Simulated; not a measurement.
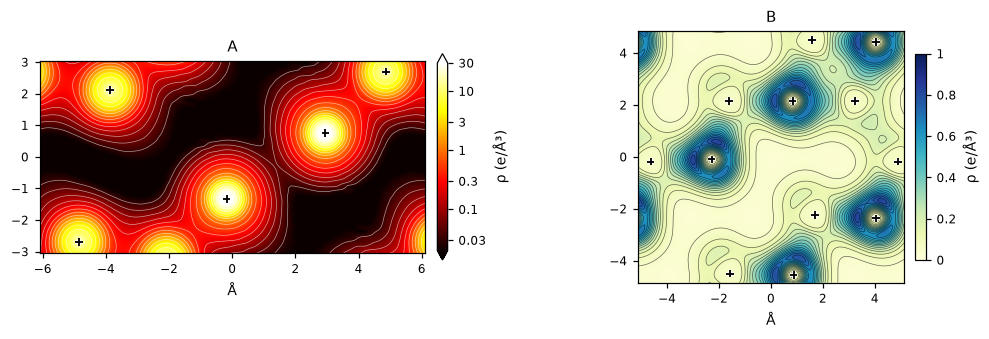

The valence pseudo-density of 2 systems, each on a plane through atoms (crosses mark nuclei in the plane).

All numbers below come from DFT PBE, scalar-relativistic, plane waves, PAW.

System 1: Al$_{17}$P$_{16}$ (cell charge +1, with a compensating background) (cell with a defect), the (11̄0) plane of the calculation cell. 

```cif
data_structure
_symmetry_space_group_name_H-M 'P 1'
_symmetry_Int_Tables_number 1
_cell_length_a 9.5390
_cell_length_b 9.5390
_cell_length_c 9.5390
_cell_angle_alpha 109.471
_cell_angle_beta 109.471
_cell_angle_gamma 109.471
_cell_volume 668.17
loop_
_atom_site_label
_atom_site_type_symbol
_atom_site_fract_x
_atom_site_fract_y
_atom_site_fract_z
_atom_site_occupancy
Al1 Al 0.24849 0.99900 0.74822 1
Al2 Al 0.49873 0.74930 0.74832 1
Al3 Al 0.73836 0.49929 0.73822 1
Al4 Al 0.74861 0.99906 0.24826 1
Al5 Al 0.99870 0.98910 0.99832 1
Al6 Al 0.25892 0.75947 0.99832 1
Al7 Al 0.48859 0.49915 0.99830 1
Al8 Al 0.73849 0.23903 0.99851 1
Al9 Al 0.99884 0.23905 0.73825 1
Al10 Al 0.50910 0.00954 0.50863 1
Al11 Al 0.74879 0.74914 0.49825 1
Al12 Al 0.99899 0.75948 0.25840 1
Al13 Al 0.25891 0.49949 0.25863 1
Al14 Al 0.49868 0.24931 0.24831 1
Al15 Al 0.99865 0.49912 0.48828 1
Al16 Al 0.24865 0.24918 0.49822 1
P1 P 0.24967 0.00256 0.99833 1
P2 P 0.50195 0.75009 0.99821 1
P3 P 0.74589 0.49927 0.99840 1
P4 P 0.74656 0.99593 0.49508 1
P5 P 0.99861 0.00248 0.24922 1
P6 P 0.25183 0.75241 0.25130 1
P7 P 0.50189 0.49920 0.24925 1
P8 P 0.74762 0.24812 0.25072 1
P9 P 0.99868 0.24638 0.99841 1
P10 P 0.49540 0.99602 0.74608 1
P11 P 0.74770 0.75158 0.74727 1
P12 P 0.99867 0.75003 0.50140 1
P13 P 0.24966 0.49922 0.50168 1
P14 P 0.49540 0.24696 0.49500 1
P15 P 0.99857 0.49923 0.74552 1
P16 P 0.25104 0.24813 0.74724 1
Al17 Al 0.99878 0.49926 0.99843 1
```

System 2: InSe, the (010) plane of the conventional cell. Space group C2/m.

```
In Se
1.0
    11.49393    0.00000   -0.25550
     0.00000    4.12670    0.00000
    -1.66142    0.00000    5.43132
In Se
4 4
Cartesian
  4.3703 2.0633 0.1903
  10.1173 0.0000 0.0626
  -0.2848 0.0000 5.1133
  5.4622 2.0633 4.9855
  0.7571 2.0633 3.7274
  6.5041 0.0000 3.5997
  3.3284 0.0000 1.5762
  9.0754 2.0633 1.4484
```

Match each panel to its system.

Answer. Panel A is system 2, InSe: the plane holds In and Se. In–Se (2.72 Å): ρ is about 0.36 e/Å³ halfway. Panel B is system 1, Al$_{17}$P$_{16}$: the plane holds Al and P. Al–P (2.35 Å): ρ at the midpoint is about 0.53 e/Å³.

Wall-clock times: PBE cell relaxation (4 atoms), 22 s on 2 threads of Intel Xeon Platinum 8488C (Sapphire Rapids); PBE relaxation (33 atoms), 34 s on 4 threads of Intel Xeon Platinum 8259CL (Skylake/Cascade Lake). Launch command of the longer: `dft run input.yaml --threads 4 --pin off --max-ram 10240MiB --backend cpu --events-out ev --progress --plain --runs-dir out`. Each time covers all that its run computed. The hosts were shared, so the times are rough. The program was a development build.
